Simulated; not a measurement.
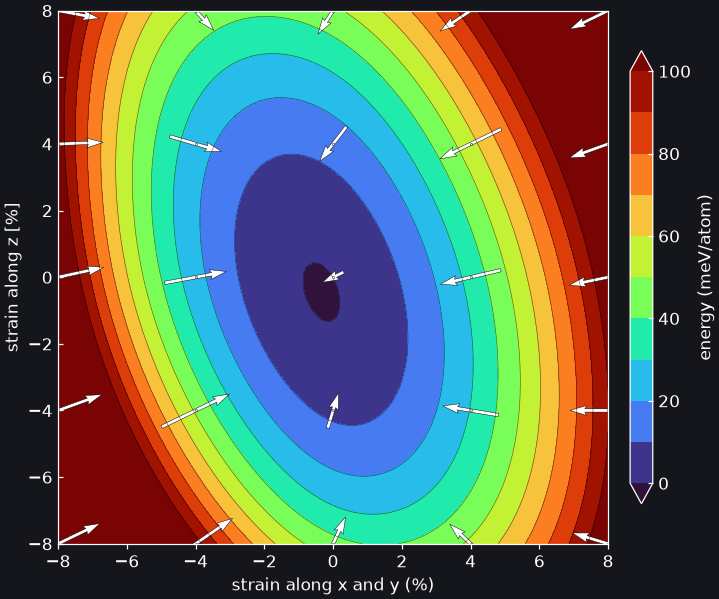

Energy landscape of CaF₂ (Fm-3m, No. 225; 3 atoms in the cell). The cell is strained homogeneously, by one strain along x and y and another along z, with fractional coordinates fixed (x, y and z along the cube axes). The first coordinate is: strain along x and y; the second: strain along z. The grid has 5 × 5 points. Points are written as (first, second). Energies are in meV/atom, from the lowest grid point. The reference cell is the one listed in the database, not relaxed at this level. All numbers below come from DFT r2SCAN, scalar-relativistic, plane waves, PAW. Settings: cutoff 500 eV, k-mesh 8×8×8, gaussian smearing 0.05 eV, no spin polarisation.

Drawn: filled contours, dots at the grid points, arrows along the force (downhill), their lengths compressed, one colour for all values above the top of the scale. Between grid points the surface is interpolated. 

Question: What does the map say about the system?

Answer: The lowest grid point is at (0 %, 0 %). No other kind of well shows on this grid. The highest grid point, (−8 %, −8 %), lies 257 meV/atom above the lowest. Round the minimum the valley is somewhat tilted: raising strain along x and y shifts the best value of strain along z downwards (coupling k₁₂/√(k₁₁k₂₂) about 0.4). The gap on the k-mesh is 8.0 eV at the lowest point and runs from 6.5 to 9.4 eV over the map.

The values on the grid:

```csv
"strain along z ↓, strain along x and y →",−8,−4,0,4,8
8,115,48,48,97,181
4,106,25,14,57,138
0,125,24,0,34,110
−4,173,49,8,30,100
−8,257,104,43,52,112
```
